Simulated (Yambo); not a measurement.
System: fluorite-type HfO2, space group Fm-3m (No. 225), 3 atoms in the primitive cell, cell squeezed; cubic a = 4.902 Å. Starting point: PBEsol, PseudoDojo 0.4.1 SR PBEsol standard, no spin polarisation, no spin-orbit coupling, 4×4×4 k mesh, 1143 eV cutoff, fixed occupations (Yambo). Many-body step: G0W0 with frequency dependence of W plasmon pole, bands in the response 162, bands in the self-energy 162, cutoff of the response matrix 12 Ry and cutoff of exchange and Vxc 84 Ry.

In PBEsol the smallest gap over these k points is 3.96 eV, with direct gaps of 3.96 eV at X and 4.72 eV at Γ.

What does G0W0 give?

Over the k points that were corrected, the smallest gap goes from 3.96 eV in PBEsol (direct at X) to 5.66 eV in G0W0 (direct at X), a change of +1.70 eV (+43 %). Counted from the valence top, the lowest empty level moves by +1.70 eV at X and +1.84 eV at Γ: a spread of 0.14 eV on a mean of 1.77 eV, so one scissor shift describes this level well. Only two empty levels a point were corrected, so a higher one could drop under them. The top filled level also moves against the valence top, by −0.08 eV at Γ. The quasiparticle weight (renormalisation factor) lies between 0.80 and 0.85 for the top filled and first empty levels.

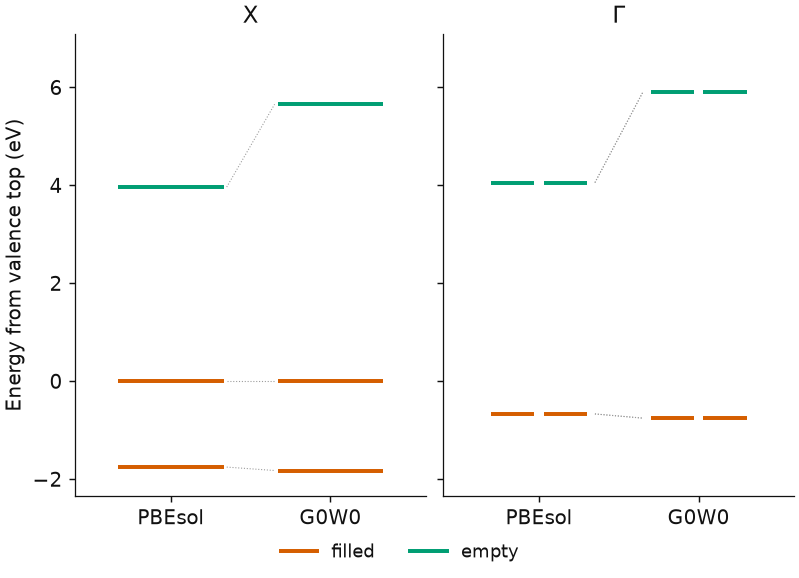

Levels at X and Γ in PBEsol and in G0W0, each set counted from its own valence top. Only the states that were corrected are drawn, so degenerate partners can be missing.

```csv
k point,PBEsol direct gap (eV),G0W0 direct gap (eV)
X,3.96,5.66
Γ,4.72,6.65
```

The k mesh is coarse (spacing up to 0.56 Å⁻¹), so the values aren't converged. Spin-orbit coupling is left out, which matters for Hf. The usual form of HfO2 is monoclinic (baddeleyite). Bands, cutoffs and mesh are finite, so these values aren't at the basis limit.

Run time: the Yambo run behind this (3 atoms in its input) took 4.5 min of wall time on one thread of Intel Xeon Platinum 8488C (Sapphire Rapids). The host was shared with other jobs. The ground-state run before it isn't counted.
